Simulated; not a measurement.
# TlS: single-point calculation (part 1 of 2)

TlS (slab, 16 atoms in the cell), computed with DFT PBE, scalar-relativistic, plane waves, PAW, no spin polarisation.

The structure derives from an entry of the Crystallography Open Database. It belongs to a series of runs on one base structure; here: extra bands: 30. Figures and captions count atoms from 1; the log counts them from 0 in places.

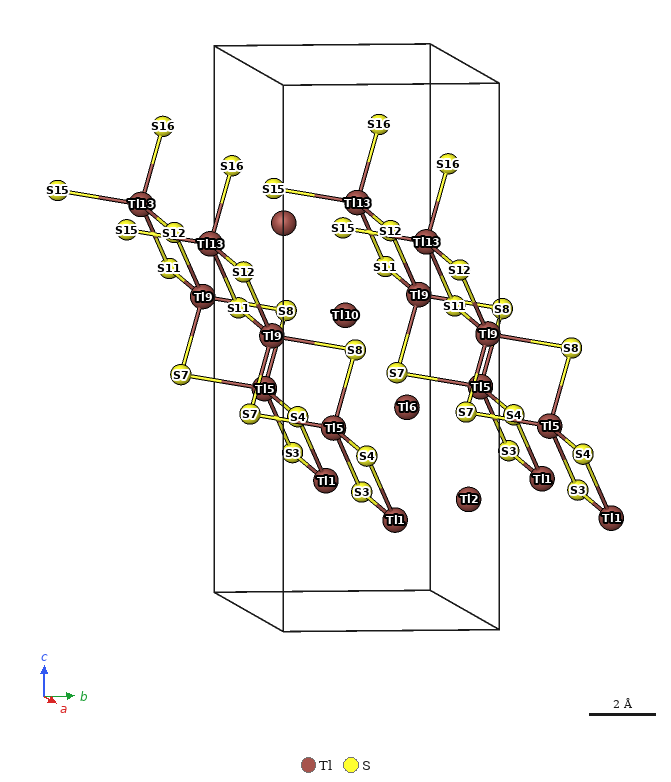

**Figure 1.** The structure as given in the input (ball-and-stick view of the cell of the calculation, with the vacuum cut short, seen slightly off an axis; atoms are numbered from 1 in the order of the input).

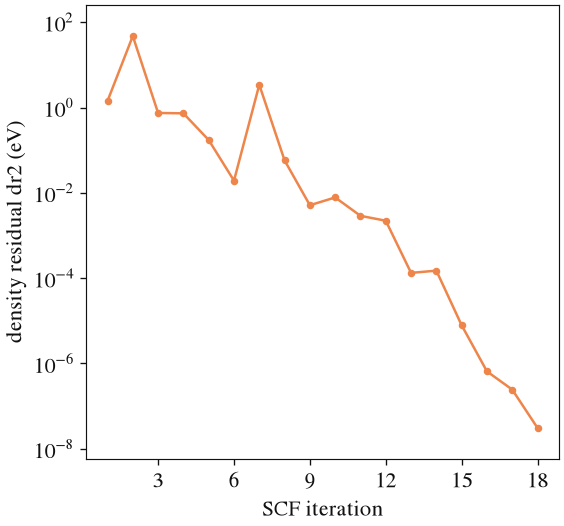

**Figure 2.** Convergence of the self-consistent field: density residual dr2 against the SCF iteration. The residual falls unevenly and jumps up by a factor of two or more 2 times on the way down.

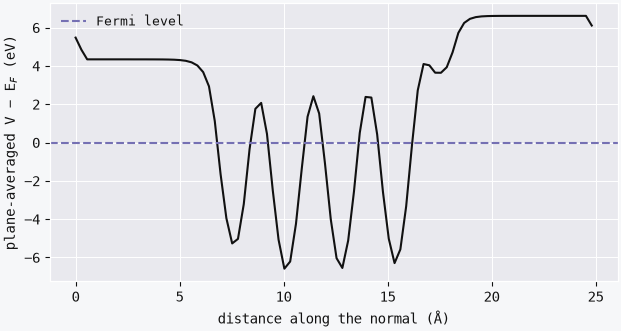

**Figure 3.** Plane average of the electrostatic potential energy of an electron across the cell, from the Fermi level. The vacuum level lies 6.62 eV above the Fermi level on the upper side and 4.34 eV on the lower.

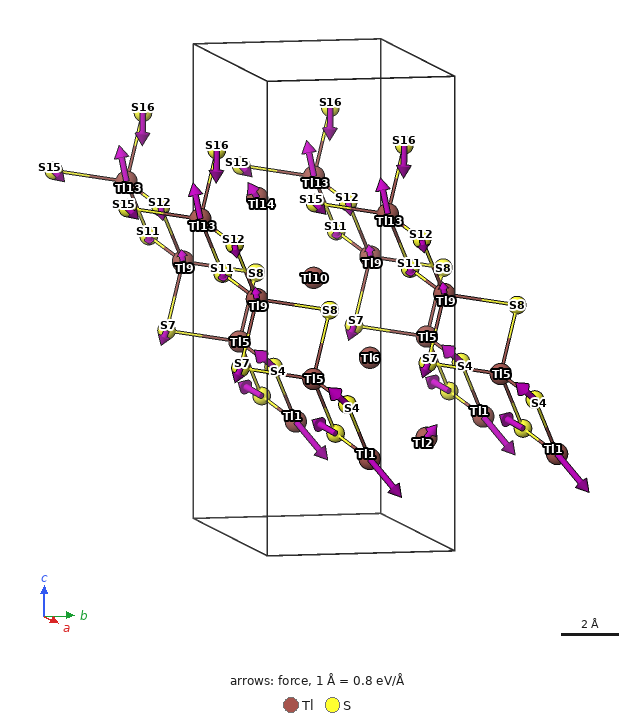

**Figure 4.** Forces on the atoms as pink arrows (ball-and-stick view of the cell of the calculation, with the vacuum cut short, seen slightly off an axis; atoms are numbered from 1 in the order of the input); the smallest are left out. The largest act on Tl1 (1.44 eV/Å); S3 (1.08 eV/Å); Tl13 (1.07 eV/Å); S16 (0.96 eV/Å), among others. The geometry is not a stationary point of this energy.

These pictures come from the run below.

The input:
```yaml
crystal:
  lattice:
    - [6.6420084622, 0.0, 0.0]
    - [1.829211277, 6.3851595529, 0.0]
    - [0.0, 0.0, 25.0903634742]
  atoms:
    - { symbol: Tl, position: [0.3920337724, 0.3920337724, 0.2989195437] }
    - { symbol: Tl, position: [0.8920337724, 0.8920337724, 0.2989195437] }
    - { symbol: S, position: [0.0170122041, 0.3576146719, 0.3156105336] }
    - { symbol: S, position: [0.5511228854, 0.2105204176, 0.3869415294] }
    - { symbol: Tl, position: [0.1761013172, 0.1761013172, 0.4036325193] }
    - { symbol: Tl, position: [0.6761013172, 0.6761013172, 0.4036325193] }
    - { symbol: S, position: [0.1416822167, 0.8010797489, 0.4203235092] }
    - { symbol: S, position: [0.9945879624, 0.3351904302, 0.491654505] }
    - { symbol: Tl, position: [0.9601688619, 0.9601688619, 0.508345495] }
    - { symbol: Tl, position: [0.4601688619, 0.4601688619, 0.508345495] }
    - { symbol: S, position: [0.5851472937, 0.9257497615, 0.5250364849] }
    - { symbol: S, position: [0.119257975, 0.7786555072, 0.5963674807] }
    - { symbol: Tl, position: [0.7442364067, 0.7442364067, 0.6130584706] }
    - { symbol: Tl, position: [0.2442364067, 0.2442364067, 0.6130584706] }
    - { symbol: S, position: [0.7098173062, 0.3692148384, 0.6297494605] }
    - { symbol: S, position: [0.562723052, 0.9033255198, 0.7010804563] }
basis:
  ecutwfc: 420
kpoints:
  mp_grid: { grid: [4, 4, 1] }
hamiltonian:
  xc: pbe
scf:
  occupations: { method: gaussian, width: 0.05 }
  n_extra_bands: 30
output:
  forces: true
  stress: true
  eigenvalues: true
efield:
  axis: 3
  dipole_correction: true
  ramp_width: 0.04
```

Run as:
```bash
dft run input.yaml --threads 4 --pin off --max-ram 10240MiB --backend cpu --events-out ev --progress --plain --runs-dir out
```

Output:
```
scf.n_extra_bands = 30 over 76 filled bands (N_el = 152.0): the run solves 106 bands
Engine: dft, aarch64-unknown-linux-gnu
Pseudopotentials: kind: paw
Pseudopotential: Tl, paw, valence charge 13, recommended cutoff 420 eV (normal), Tl.paw
Pseudopotential: S, paw, valence charge 6, recommended cutoff 420 eV (normal), S.paw
Functional definition: PBE
  parameter kappa = 0.804
  parameter beta = 0.06672455060314922
  exchange = pbe_x(kappa = kappa, mu = beta*pi^2/3)
  correlation = pbe_c(beta = beta)
Crystal: 16 atoms, lattice volume = 1064.089 Å³
Basis set: ecut = 420 eV, 20767 PW (Γ), exchange–correlation on 90×90×360 points (8 copies of the dense FFT grid, shifted against one another)
Bands: 106, of which v1, the nominal top of the filled ones, is band 76 counted from 1 (75 counted from 0)
Symmetry: 1 space group operations
Space group: P1 (ITA 1), of the structure as read, at distance tolerance 1.0e-4 Å
k-points: 10 of 16 (time reversal used)
Non-local potential: Tl, projectors of the file, l = 0: 2, l = 1: 2, l = 2: 2, l = 3: 1
Non-local potential: S, projectors of the file, l = 0: 2, l = 1: 2, l = 2: 2
PAW form: soft (Blöchl's): semilocal exchange-correlation on the pseudo side does not see the compensation charge
PAW one-centre angular grid: Tl, 590 points (default); XC on 64 Gauss nodes
PAW one-centre angular grid: S, 110 points (default); XC on 64 Gauss nodes
Initial density: superposition of atomic densities (neutral atoms: chi_scale 0, normalization atom), corrected by the library's trained network
Initial wavefunctions: pseudopotential atomic-orbital guess
Functional: x = pbe(κ = 0.804, μ = 0.2195149727645171), c = pbe(β = 0.06672455060314922)
```

The PBE single point behind this (16 atoms in its input) needed 33 s on 4 threads of Arm Neoverse V2, with a peak memory of 2.5 GiB. The host was shared, so the time is rough. The program was a development build.
